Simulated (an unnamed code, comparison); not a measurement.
System: IrAs₃ (unfilled skutterudite), space group Im-3 (No. 204).

Method: density functional and related methods for the ideal system with static nuclei, beside a published experiment (unnamed code).

The measurement: powder XRD, Rietveld refinement; high-pressure synthesised polycrystal without Ba.

Settings: LDA: 420 eV, k mesh 6×6×6, own relaxed cell; PBE: 420 eV, k mesh 6×6×6, own relaxed cell; PBE+D3(BJ): 420 eV, k mesh 6×6×6, own relaxed cell; PBEsol: 420 eV, k mesh 6×6×6, own relaxed cell; r2SCAN: 500 eV, k mesh 6×6×6, own relaxed cell.

What does the calculation give for the lattice constant a (Im-3, standard setting) by several levels of theory beside the measured value? The cases: LDA; PBE; PBE+D3(BJ); PBEsol; r2SCAN.

The measured value is 8.4697 Å. Nearest: PBEsol. From nearest to farthest: PBEsol 8.484 (+0.2 %); PBE+D3(BJ) 8.500 (+0.4 %); LDA 8.435 (−0.4 %); r2SCAN 8.515 (+0.5 %); PBE 8.583 (+1.3 %) (values in Å). The measurement lies within the span of the levels: LDA falls short and PBE overshoots, the usual pattern of over- and underbinding.

```
    source  lattice constant (Å)
       LDA                 8.435
       PBE                 8.583
PBE+D3(BJ)                 8.500
    PBEsol                 8.484
    r2SCAN                 8.515
  measured                 8.470
```

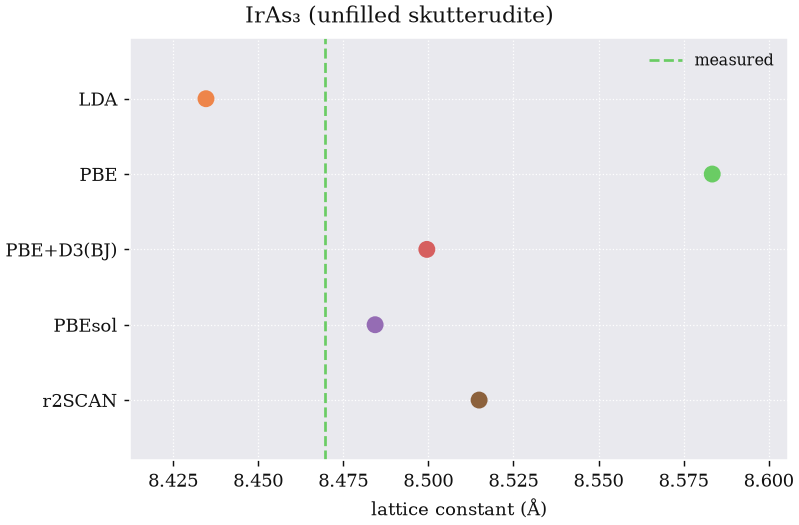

Note: about the measurement and the calculation: same cubic lattice constant of the same unfilled phase; measured presumably at room temperature, computed with static nuclei.

Notes kept with the whole set of runs made for this paper; some concern runs or levels that aren't shown here:
- Cells, moduli and phonons were computed without spin-orbit coupling.

Wall times with 16 atoms in the input, where recorded: PBE single point, 6.9 s; PBE cell relaxation (2 runs), 34 s to 1.7 min each; LDA cell relaxation, 85 s; PBEsol cell relaxation, 87 s; PBE+D3(BJ) cell relaxation, 91 s; r2SCAN cell relaxation, 2.4 min. They ran on 4 threads of Arm Neoverse V2. Launch command: `dft run input.yaml --threads 4 --pin off --max-ram 10240MiB --backend cpu --events-out ev --progress --plain --runs-dir out`. Each time covers all that its run computed. The hosts were shared with other jobs. The unnamed code was a development build.
